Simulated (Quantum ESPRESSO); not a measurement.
## Electronic-structure run, with input and output: FeGe (part 2 of 4)

The same run, continued: FeGe (P6/mmm, 6 atoms in the cell); Kohn-Sham DFT of a periodic cell, LDA, GBRV 1.5 LDA, spin-polarised (Quantum ESPRESSO 7.5); cutoff 761.92 eV, 6×6×7 k-mesh, fermi-dirac of 0.05 eV, collinear spins. The structure derives from a Materials Project entry.

Geometry of the input (Å; fractional positions):
```
4.9976  0.0000  0.0000
-2.4988  4.3281  0.0000
0.0000  0.0000  4.1158
Ge 0.6667  0.3333  0.5000
Ge 0.3333  0.6667  0.5000
Ge 0.0000  0.0000  0.0000
Fe 0.0000  0.5000  0.0000
Fe 0.5000  0.5000  0.0000
Fe 0.5000  0.0000  0.0000
```

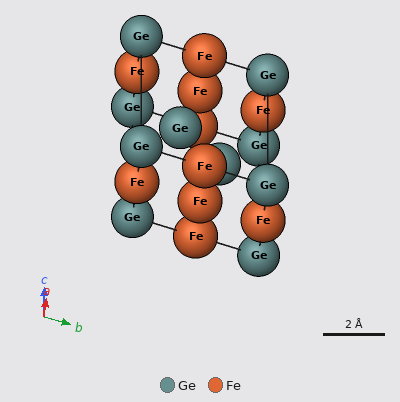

*The structure (spheres-only view of the cell of the calculation, seen at an oblique angle). An atom can appear more than once, as a periodic image.*

### Output, continued
```
   -73.3851 -73.3406 -73.3406 -40.0769 -39.9221 -39.9221 -39.7875 -39.7470
   -39.7470 -39.7466 -39.7315 -39.7315 -11.2247 -11.1696 -11.1696 -11.0902
   -11.0902 -11.0593 -11.0593 -11.0176 -11.0176 -11.0128 -11.0128 -11.0085
   -10.9844 -10.9844 -10.9557   1.5429   5.0817   6.8972   8.7959   9.2732
     9.2732   9.3968  10.6197  10.6197  10.6352  10.6352  10.6370  11.3151
    11.3151  12.3961  12.3961  12.5747  12.6263  12.6263  13.5876  13.8932
    14.5881  14.5881  15.8296  17.1763  17.6257  17.6549  17.6549  19.8601
    19.8601  21.5974  23.0868  23.9995  23.9995

          k = 0.0000 0.0000 0.2939 (  4254 PWs)   bands (ev):

   -73.3851 -73.3406 -73.3406 -40.0767 -39.9221 -39.9221 -39.7880 -39.7471
   -39.7471 -39.7466 -39.7315 -39.7315 -11.2233 -11.1702 -11.1702 -11.0913
   -11.0913 -11.0587 -11.0587 -11.0172 -11.0172 -11.0149 -11.0149 -11.0048
   -10.9833 -10.9833 -10.9564   2.0404   4.6583   6.5342   8.0240   9.7591
     9.7591  10.3608  10.4352  10.4352  10.7069  10.7104  10.7104  11.6497
    11.6497  12.3939  12.3939  12.5588  12.5952  12.5952  13.5592  13.6392
    13.6392  13.8934  14.9618  15.3535  17.1421  17.1421  19.0614  19.0614
    19.7349  23.9012  24.4744  24.4744  25.3266

          k = 0.0000 0.0000 0.4408 (  4254 PWs)   bands (ev):

   -73.3851 -73.3406 -73.3406 -40.0766 -39.9221 -39.9221 -39.7884 -39.7473
   -39.7473 -39.7466 -39.7315 -39.7315 -11.2222 -11.1706 -11.1706 -11.0922
   -11.0922 -11.0582 -11.0582 -11.0169 -11.0169 -11.0165 -11.0165 -11.0019
   -10.9823 -10.9823 -10.9570   2.7805   3.8800   6.3203   7.6648  10.1922
    10.1922  10.3265  10.3265  10.7507  11.1055  11.1055  11.4088  11.8842
    11.8842  12.3076  12.3076  12.5462  12.5711  12.5711  12.5871  12.5871
    13.3498  13.8935  13.9048  14.5488  16.7381  16.7381  18.7263  18.7263
    22.4197  25.4909  25.4909  25.8192  25.9868

          k = 0.0000 0.1630 0.0000 (  4261 PWs)   bands (ev):

   -73.3825 -73.3432 -73.3406 -40.0601 -39.9200 -39.9101 -39.7849 -39.7559
   -39.7512 -39.7493 -39.7469 -39.7345 -11.2246 -11.1694 -11.1690 -11.0891
   -11.0882 -11.0664 -11.0634 -11.0243 -11.0123 -11.0104 -11.0104 -10.9980
   -10.9866 -10.9844 -10.9569   1.5842   5.1344   6.3384   8.8089   9.0265
     9.3310   9.5181  10.4639  10.6320  10.6581  10.7626  10.9646  10.9680
    11.1592  12.3903  12.4818  12.5769  12.6283  12.8918  13.9207  13.9703
    15.0802  15.1832  16.3821  17.0539  17.2533  17.9776  18.4415  18.5691
    20.4513  21.8462  22.6836  23.4823  23.9845

          k = 0.0000 0.1630 0.1469 (  4264 PWs)   bands (ev):

   -73.3825 -73.3432 -73.3406 -40.0600 -39.9200 -39.9101 -39.7851 -39.7559
   -39.7512 -39.7494 -39.7470 -39.7345 -11.2240 -11.1696 -11.1693 -11.0894
   -11.0886 -11.0661 -11.0631 -11.0239 -11.0135 -11.0115 -11.0102 -10.9968
   -10.9861 -10.9838 -10.9571   1.7533   5.0653   6.2783   8.8368   8.9799
     9.0634   9.7472  10.5411  10.6271  10.6380  10.8061  10.8539  11.0514
    11.2856  12.4183  12.4651  12.6001  12.6268  12.7253  13.9351  14.1481
    14.7134  14.8065  15.7070  16.4786  17.6917  17.7030  17.9048  20.1087
    20.4969  21.3783  23.2470  23.6214  23.7700

          k = 0.0000 0.1630 0.2939 (  4245 PWs)   bands (ev):

   -73.3825 -73.3432 -73.3406 -40.0599 -39.9200 -39.9101 -39.7856 -39.7558
   -39.7512 -39.7496 -39.7472 -39.7345 -11.2225 -11.1701 -11.1699 -11.0901
   -11.0894 -11.0654 -11.0625 -11.0231 -11.0160 -11.0138 -11.0101 -10.9942
   -10.9849 -10.9825 -10.9575   2.2418   4.7334   6.1473   8.0590   9.3108
     9.4413  10.2294  10.3423  10.5343  10.7491  10.8939  11.1283  11.1624
    11.4337  12.4234  12.4863  12.5404  12.5836  12.6936  13.5681  13.6806
    14.0377  14.0669  15.0186  15.4982  17.2998  17.6266  19.4706  19.9276
    20.1735  23.0436  23.5272  23.9365  25.3499

          k = 0.0000 0.1630 0.4408 (  4234 PWs)   bands (ev):

   -73.3825 -73.3432 -73.3406 -40.0598 -39.9200 -39.9101 -39.7860 -39.7558
   -39.7512 -39.7497 -39.7473 -39.7345 -11.2214 -11.1705 -11.1703 -11.0907
   -11.0901 -11.0647 -11.0619 -11.0224 -11.0179 -11.0157 -11.0101 -10.9919
   -10.9841 -10.9814 -10.9578   2.9569   4.0442   6.0490   7.6813   9.7194
     9.9788  10.0372  10.3241  10.8142  10.8419  11.1987  11.2334  11.5036
    11.5156  12.2787  12.2951  12.5155  12.5630  12.6952  12.7001  12.7835
    13.5862  14.0673  14.2902  15.4910  17.0879  17.3762  19.0425  19.6359
    22.6618  23.6680  24.7222  25.0332  25.6882

          k = 0.0000 0.3260 0.0000 (  4254 PWs)   bands (ev):

   -73.3757 -73.3500 -73.3406 -40.0210 -39.9089 -39.8773 -39.8027 -39.7873
   -39.7787 -39.7554 -39.7469 -39.7362 -11.2230 -11.1695 -11.1684 -11.0883
   -11.0851 -11.0765 -11.0698 -11.0275 -11.0131 -11.0076 -10.9994 -10.9899
   -10.9834 -10.9830 -10.9615   2.2055   4.4925   5.5786   8.3976   9.2309
     9.3065   9.8957  10.2030  10.6481  10.7301  10.7803  10.9738  11.1968
    11.4028  12.1912  12.2104  12.6269  12.6315  13.5697  14.0961  14.3357
    15.7554  15.8358  15.9363  16.4649  17.4153  17.9113  17.9623  18.7257
    20.1576  21.4770  22.9379  23.3447  23.9944

          k = 0.0000 0.3260 0.1469 (  4247 PWs)   bands (ev):

   -73.3757 -73.3500 -73.3406 -40.0209 -39.9088 -39.8773 -39.8027 -39.7873
   -39.7789 -39.7555 -39.7470 -39.7362 -11.2224 -11.1696 -11.1686 -11.0882
   -11.0852 -11.0761 -11.0698 -11.0273 -11.0146 -11.0087 -10.9994 -10.9899
   -10.9826 -10.9817 -10.9613   2.3658   4.5650   5.5484   8.5643   8.8476
     9.2732   9.7169  10.3470  10.5202  10.6460  10.9061  11.1422  11.1771
    11.4080  12.1608  12.2826  12.6114  12.6484  13.0296  14.0732  14.3172
    14.9228  15.3515  15.9218  16.8506  17.1852  17.7367  18.9324  19.9919
    20.5019  21.9936  22.5273  22.8893  24.0000

          k = 0.0000 0.3260 0.2939 (  4245 PWs)   bands (ev):

   -73.3757 -73.3500 -73.3406 -40.0208 -39.9088 -39.8773 -39.8027 -39.7873
   -39.7794 -39.7558 -39.7472 -39.7362 -11.2210 -11.1700 -11.1691 -11.0881
   -11.0856 -11.0752 -11.0697 -11.0268 -11.0178 -11.0110 -10.9996 -10.9895
   -10.9810 -10.9793 -10.9608   2.8218   4.6722   5.4416   8.0311   9.0285
     9.1682   9.8010   9.9442  10.5474  10.7452  11.0070  11.2187  11.3802
    11.4230  12.1006  12.4265  12.4647  12.5860  12.6735  13.2502  13.6933
    14.5602  14.6767  15.1462  17.4160  17.7765  18.0525  20.3260  20.5686
    21.7659  22.2705  22.4082  23.0912  23.9029

          k = 0.0000 0.3260 0.4408 (  4263 PWs)   bands (ev):

   -73.3757 -73.3500 -73.3406 -40.0207 -39.9088 -39.8773 -39.8026 -39.7873
   -39.7797 -39.7560 -39.7473 -39.7362 -11.2199 -11.1703 -11.1694 -11.0879
   -11.0860 -11.0745 -11.0696 -11.0263 -11.0205 -11.0127 -10.9998 -10.9889
   -10.9798 -10.9776 -10.9605   3.4474   4.4369   5.3954   7.5031   9.1836
     9.3883   9.6577  10.1924  10.2219  10.8476  11.1325  11.3860  11.4587
    11.4960  12.0384  12.1007  12.3693  12.5667  12.6899  12.7791  12.8235
    13.8132  14.5591  15.4402  17.3903  18.0394  18.4500  20.0870  21.3355
    22.2409  22.4225  22.7400  23.7601  24.2055

          k = 0.0000-0.4891 0.0000 (  4248 PWs)   bands (ev):

   -73.3703 -73.3555 -73.3406 -39.9982 -39.8820 -39.8530 -39.8347 -39.8297
   -39.7738 -39.7604 -39.7469 -39.7366 -11.2223 -11.1695 -11.1680 -11.0884
   -11.0835 -11.0806 -11.0721 -11.0281 -11.0135 -11.0064 -10.9948 -10.9914
   -10.9829 -10.9738 -10.9669   2.9886   3.4906   5.5045   8.2326   9.2495
     9.3997   9.9999  10.1573  10.6365  10.7023  10.7824  10.9661  11.3474
    11.6629  11.9065  12.1005  12.5190  12.6273  14.1785  14.2601  14.5841
    15.1499  15.3555  16.6290  17.2575  17.2862  17.5270  17.5452  19.8950
    20.0400  21.2733  22.0175  22.2352  24.4240

          k = 0.0000-0.4891 0.1469 (  4260 PWs)   bands (ev):

   -73.3703 -73.3555 -73.3406 -39.9982 -39.8820 -39.8529 -39.8347 -39.8297
   -39.7740 -39.7605 -39.7470 -39.7366 -11.2217 -11.1697 -11.1682 -11.0881
   -11.0836 -11.0801 -11.0724 -11.0279 -11.0151 -11.0071 -10.9950 -10.9918
   -10.9821 -10.9727 -10.9664   3.1332   3.6212   5.4823   8.3991   8.8972
     9.3790   9.7344  10.1560  10.4720  10.6245  10.9870  11.0993  11.3583
    11.6602  11.8510  12.2214  12.5212  12.6148  13.3322  13.9160  14.1153
    15.3663  15.9447  16.0692  16.2512  17.7529  18.1219  18.8020  20.3157
    20.8893  21.4278  22.2959  22.6013  23.8923

          k = 0.0000-0.4891 0.2939 (  4242 PWs)   bands (ev):

   -73.3703 -73.3555 -73.3406 -39.9981 -39.8819 -39.8529 -39.8347 -39.8297
   -39.7744 -39.7608 -39.7472 -39.7366 -11.2203 -11.1699 -11.1686 -11.0873
   -11.0837 -11.0792 -11.0729 -11.0276 -11.0188 -11.0087 -10.9953 -10.9923
   -10.9804 -10.9704 -10.9654   3.5206   3.9865   5.3616   7.9911   8.8670
     9.3359   9.4986   9.6754  10.5107  10.7265  11.0625  11.3399  11.3939
    11.7193  11.7282  12.3810  12.4432  12.5260  12.5884  13.0996  13.6916
    14.5559  15.0461  16.1806  17.1207  18.2980  19.1544  20.7438  20.9461
    21.0616  22.2409  22.7743  22.9216  23.4701

          k = 0.0000-0.4891 0.4408 (  4252 PWs)   bands (ev):

   -73.3703 -73.3555 -73.3406 -39.9980 -39.8819 -39.8529 -39.8347 -39.8297
   -39.7747 -39.7610 -39.7473 -39.7366 -11.2192 -11.1701 -11.1689 -11.0867
   -11.0838 -11.0784 -11.0734 -11.0273 -11.0218 -11.0099 -10.9956 -10.9925
   -10.9790 -10.9687 -10.9648   3.9423   4.4898   5.0510   7.1988   8.9908
     9.4017   9.5218   9.6790  10.1441  10.8493  11.2691  11.4601  11.5799
    11.6303  11.7492  12.0030  12.2778  12.5296  12.5685  12.7853  12.8524
    13.8637  14.7976  16.7438  17.8137  18.9008  19.1876  20.0910  21.2978
    21.8146  22.1494  23.1122  23.1250  24.2755

          k = 0.1412 0.2445 0.0000 (  4239 PWs)   bands (ev):

   -73.3777 -73.3480 -73.3406 -40.0306 -39.9173 -39.8852 -39.7954 -39.7805
   -39.7585 -39.7536 -39.7469 -39.7460 -11.2234 -11.1693 -11.1686 -11.0880
   -11.0862 -11.0776 -11.0635 -11.0300 -11.0136 -11.0075 -10.9995 -10.9895
   -10.9875 -10.9833 -10.9600   2.0024   4.9698   5.3874   8.5902   9.1707
     9.5491   9.7435  10.2760  10.3950  10.7274  10.8237  11.0216  11.0660
    11.3275  12.3184  12.3480  12.5347  12.6328  13.3850  13.9652  14.2583
    15.5655  15.9357  16.2792  16.4080  17.2823  17.4715  17.9002  19.0137
    20.6696  21.5708  22.4728  23.1433  24.5678

          k = 0.1412 0.2445 0.1469 (  4247 PWs)   bands (ev):

   -73.3777 -73.3480 -73.3406 -40.0305 -39.9173 -39.8852 -39.7953 -39.7807
   -39.7585 -39.7537 -39.7470 -39.7460 -11.2228 -11.1695 -11.1689 -11.0881
   -11.0864 -11.0773 -11.0633 -11.0298 -11.0148 -11.0087 -10.9995 -10.9896
   -10.9860 -10.9827 -10.9599   2.1659   4.9617   5.4325   8.5425   9.0264
     9.2609   9.8460  10.3591  10.5471  10.6877  10.6938  11.1277  11.1320
    11.3077  12.3158  12.3851  12.5103  12.6551  12.9787  13.9998  14.2732
    15.0349  15.0597  16.0914  16.2475  17.3094  18.2883  18.4112  20.0659
    20.2072  22.0592  22.2808  23.8528  24.4778

          k = 0.1412 0.2445 0.2939 (  4247 PWs)   bands (ev):

   -73.3777 -73.3480 -73.3406 -40.0304 -39.9173 -39.8852 -39.7953 -39.7812
   -39.7585 -39.7540 -39.7472 -39.7460 -11.2214 -11.1699 -11.1694 -11.0883
   -11.0868 -11.0765 -11.0628 -11.0294 -11.0177 -11.0113 -10.9996 -10.9888
   -10.9834 -10.9813 -10.9596   2.6337   4.8134   5.5257   8.0082   9.0576
     9.1325  10.0518  10.2404  10.5657  10.7610  10.8495  11.1522  11.2344
    11.4264  12.2064  12.4373  12.5706  12.5945  12.7164  13.4048  13.5647
    14.1458  14.3807  15.8193  16.3855  17.7681  17.9873  19.6594  20.6590
    21.6477  22.2604  22.6103  23.8529  24.0188

          k = 0.1412 0.2445 0.4408 (  4251 PWs)   bands (ev):

   -73.3777 -73.3480 -73.3406 -40.0303 -39.9173 -39.8852 -39.7953 -39.7816
   -39.7585 -39.7542 -39.7473 -39.7460 -11.2203 -11.1702 -11.1698 -11.0884
   -11.0872 -11.0759 -11.0624 -11.0291 -11.0200 -11.0133 -10.9996 -10.9877
   -10.9818 -10.9802 -10.9595   3.2927   4.3332   5.5903   7.6289   9.1512
     9.3543   9.8279  10.2669  10.5723  10.9233  11.1252  11.1681  11.2970
    11.5754  12.1021  12.1598  12.4598  12.5438  12.7168  12.8184  12.8245
    13.9162  14.4597  15.1071  16.4362  17.9536  18.1056  19.9076  21.0942
    21.8678  22.6064  23.5642  24.1312  25.0632

          k = 0.1412 0.4076 0.0000 (  4254 PWs)   bands (ev):

   -73.3703 -73.3555 -73.3406 -39.9907 -39.9095 -39.8494 -39.8412 -39.7923
   -39.7738 -39.7604 -39.7511 -39.7469 -11.2222 -11.1692 -11.1682 -11.0878
   -11.0860 -11.0843 -11.0622 -11.0349 -11.0151 -11.0039 -10.9930 -10.9906
   -10.9822 -10.9767 -10.9658   2.7938   4.0200   4.9423   8.6842   9.3778
     9.4081   9.9826  10.1690  10.2511  10.7046  10.7374  10.9578  11.4512
    11.6200  12.0548  12.0571  12.4852  12.6889  14.1154  14.2236  14.3552
    15.3358  15.5885  16.3096  16.5675  16.8237  17.7765  18.8689  19.3215
    20.5497  20.9374  22.9901  23.4194  23.6337

          k = 0.1412 0.4076 0.1469 (  4252 PWs)   bands (ev):

   -73.3703 -73.3555 -73.3406 -39.9906 -39.9095 -39.8494 -39.8412 -39.7923
   -39.7740 -39.7605 -39.7511 -39.7470 -11.2216 -11.1693 -11.1684 -11.0875
   -11.0858 -11.0843 -11.0622 -11.0349 -11.0165 -11.0049 -10.9933 -10.9906
   -10.9816 -10.9756 -10.9652   2.9431   4.1304   4.9876   8.6188   9.0115
     9.4407   9.7575  10.0784  10.4810  10.6074  10.8621  11.0113  11.4690
    11.5864  12.0095  12.1778  12.4496  12.7037  13.3866  14.0240  14.2324
    14.5720  15.3319  16.2546  17.0250  17.6003  18.5060  19.0942  19.9978
    20.6243  21.1706  22.6045  22.7333  24.1654

          k = 0.1412 0.4076 0.2939 (  4256 PWs)   bands (ev):

   -73.3703 -73.3555 -73.3406 -39.9905 -39.9094 -39.8494 -39.8412 -39.7923
   -39.7744 -39.7608 -39.7511 -39.7472 -11.2203 -11.1696 -11.1688 -11.0868
   -11.0854 -11.0843 -11.0623 -11.0348 -11.0196 -11.0069 -10.9935 -10.9907
   -10.9802 -10.9733 -10.9641   3.3567   4.4091   5.0472   8.0415   8.7080
     9.1350   9.7104  10.0039  10.5115  10.7357  10.9499  11.2082  11.4763
    11.6121  11.8952  12.2971  12.3934  12.6569  12.7434  13.0955  13.5032
    14.3513  15.1735  16.4446  16.9103  18.2889  18.9314  20.0169  21.3125
    21.7307  21.9839  22.2480  22.7420  23.9474

          k = 0.1412 0.4076 0.4408 (  4256 PWs)   bands (ev):

   -73.3703 -73.3554 -73.3406 -39.9905 -39.9094 -39.8493 -39.8412 -39.7923
   -39.7747 -39.7610 -39.7511 -39.7473 -11.2192 -11.1698 -11.1691 -11.0862
   -11.0851 -11.0844 -11.0623 -11.0348 -11.0222 -11.0084 -10.9934 -10.9908
   -10.9791 -10.9718 -10.9634   3.8702   4.6335   4.9899   7.4239   8.6029
     8.8009   9.7058  10.1373  10.3147  10.8676  11.0792  11.3042  11.6207
    11.6809  11.9406  11.9852  12.3480  12.4943  12.5408  12.7709  12.8547
    14.2133  15.3265  16.0132  17.5862  17.8635  19.3065  20.0072  21.5140
    22.1900  22.8279  23.4648  23.8735  24.3572

          k = 0.2824 0.4891 0.0000 (  4245 PWs)   bands (ev):

   -73.3629 -73.3629 -73.3406 -39.9441 -39.9441 -39.8716 -39.7958 -39.7958
   -39.7833 -39.7671 -39.7671 -39.7469 -11.2218 -11.1686 -11.1686 -11.0914
   -11.0853 -11.0853 -11.0486 -11.0486 -11.0165 -10.9982 -10.9982 -10.9846
   -10.9814 -10.9715 -10.9715   3.6213   3.6213   4.1869   9.4308   9.4308
     9.5360   9.6807   9.6807  10.5703  10.5703  10.6731  10.7388  11.8435
    11.8435  11.8949  11.8949  12.3305  12.8089  14.2725  14.5080  14.5080
    15.1949  15.1949  15.6759  16.5581  16.5581  18.5373  19.5070  19.9755
    19.9755  22.0764  22.4479  23.4827  23.4827

          k = 0.2824 0.4891 0.1469 (  4257 PWs)   bands (ev):

   -73.3629 -73.3629 -73.3406 -39.9440 -39.9440 -39.8716 -39.7958 -39.7958
   -39.7833 -39.7672 -39.7672 -39.7470 -11.2212 -11.1687 -11.1687 -11.0912
   -11.0852 -11.0852 -11.0487 -11.0487 -11.0178 -10.9989 -10.9989 -10.9847
   -10.9809 -10.9706 -10.9706   3.7489   3.7489   4.2858   9.0701   9.0701
     9.3163   9.7933   9.7933  10.6226  10.6226  10.7537  10.8263  11.7585
    11.7585  11.9891  11.9891  12.2817  12.8167  13.9160  13.9160  13.9542
    14.8088  14.8088  15.4733  17.9657  17.9657  19.4756  19.6316  19.8570
    19.8570  20.5919  23.4443  23.4443  23.5805

          k = 0.2824 0.4891 0.2939 (  4254 PWs)   bands (ev):

   -73.3629 -73.3629 -73.3406 -39.9440 -39.9440 -39.8716 -39.7958 -39.7958
   -39.7833 -39.7676 -39.7676 -39.7472 -11.2199 -11.1690 -11.1690 -11.0908
   -11.0848 -11.0848 -11.0489 -11.0489 -11.0208 -11.0000 -11.0000 -10.9847
   -10.9797 -10.9688 -10.9688   4.0812   4.0812   4.5387   8.4171   8.4171
     8.7825   9.8771   9.8771  10.7079  10.7079  10.7900  11.2751  11.6074
    11.6074  12.1085  12.1085  12.1715  12.8348  12.8461  12.8461  13.3486
    15.1761  15.3263  15.3263  18.2466  18.2466  19.1701  19.9275  21.0863
    21.0863  21.4488  23.4660  23.4660  24.3473

          k = 0.2824 0.4891 0.4408 (  4251 PWs)   bands (ev):

   -73.3629 -73.3629 -73.3406 -39.9439 -39.9439 -39.8716 -39.7957 -39.7957
   -39.7833 -39.7679 -39.7679 -39.7473 -11.2188 -11.1692 -11.1692 -11.0903
   -11.0845 -11.0845 -11.0491 -11.0491 -11.0232 -11.0008 -11.0008 -10.9847
   -10.9788 -10.9676 -10.9676   4.4203   4.4203   4.7866   7.8589   7.8589
     8.3107   9.9223   9.9223  10.7563  10.7563  10.8226  11.4535  11.4535
    11.8985  12.0816  12.1781  12.1781  12.3640  12.3640  12.7498  12.8569
    14.9028  16.1057  16.1057  17.3239  17.3239  18.4548  20.1855  22.9889
    22.9889  23.1611  23.8415  23.8415  25.5176

 ------ SPIN DOWN ----------

          k = 0.0000 0.0000 0.0000 (  4279 PWs)   bands (ev):

   -71.6773 -71.6299 -71.6299 -38.4258 -38.2941 -38.2941 -38.1387 -38.1154
   -38.0948 -38.0948 -38.0645 -38.0645 -11.2373 -11.1837 -11.1837 -11.1059
   -11.1059 -11.0690 -11.0690 -11.0274 -11.0274 -11.0223 -11.0223 -11.0217
   -10.9955 -10.9955 -10.9668   1.4007   5.3064   7.1449   9.4249   9.4249
     9.7954  10.2164  10.6336  10.8653  10.8653  11.5685  11.5685  12.2852
    12.2852  13.9079  13.9079  14.0763  14.1858  14.1858  14.6739  15.2254
    16.0483  16.0483  16.3349  17.3243  17.8504  17.8504  19.0441  20.5016
    20.8333  20.8333  22.1504  23.8052  23.8052

          k = 0.0000 0.0000 0.1469 (  4261 PWs)   bands (ev):
```

Run time: the LDA band structure behind this (6 atoms in its input) needed 5.9 min (wall time) on 2 MPI ranks of Intel Xeon Platinum 8488C (Sapphire Rapids). The host was shared, so the time is rough.
